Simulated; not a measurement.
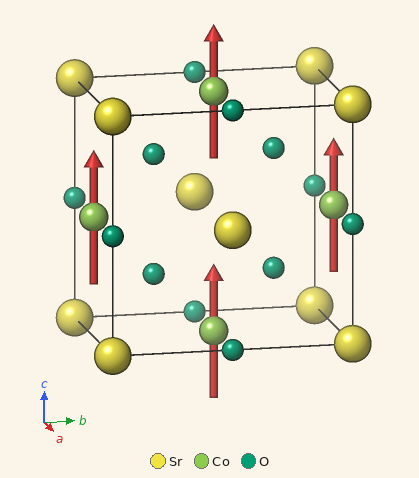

The image is a spheres-only drawing of a crystal, viewed slightly off an axis. One cell (the run's own, in a reduced setting) is framed, with atoms on its boundary repeated. Arrows are the site magnetic moments above 0.25 μB (those induced on non-metal atoms are left out); longer means larger, and red and blue are up and down (without spin-orbit coupling the axis itself is arbitrary).

This is the lowest state found for SrCoO3. Setup: DFT, PAW plane waves, r2SCAN+U; an energy cutoff of 500 eV, k-points about 0.33 Å⁻¹ apart, Gaussian smearing of 0.024 eV, U_eff = 6.59 eV on Co d, collinear spins.

Describe the spin arrangement.

Answer. Ferromagnetic (within this cell). Site moments: 2 Co +2.1 μB. The net spin moment of the whole cell is 2.0 μB, including what lies between the atoms and on sites without an arrow.

The geometry is that of a structure as deposited in the Crystallography Open Database, scaled to 96.5 % of the listed volume, without relaxation. It went into a calculation with the program.

At this level of theory the cell isn't at rest (compressed, at 14 GPa), so its distances can differ from those at equilibrium, the more so the softer the solid, and its magnetic state may change on relaxation.

Run time: the run behind this (10 atoms in its input) took 2.4 min of wall time on 2 threads (processor not recorded). The program was a development build.
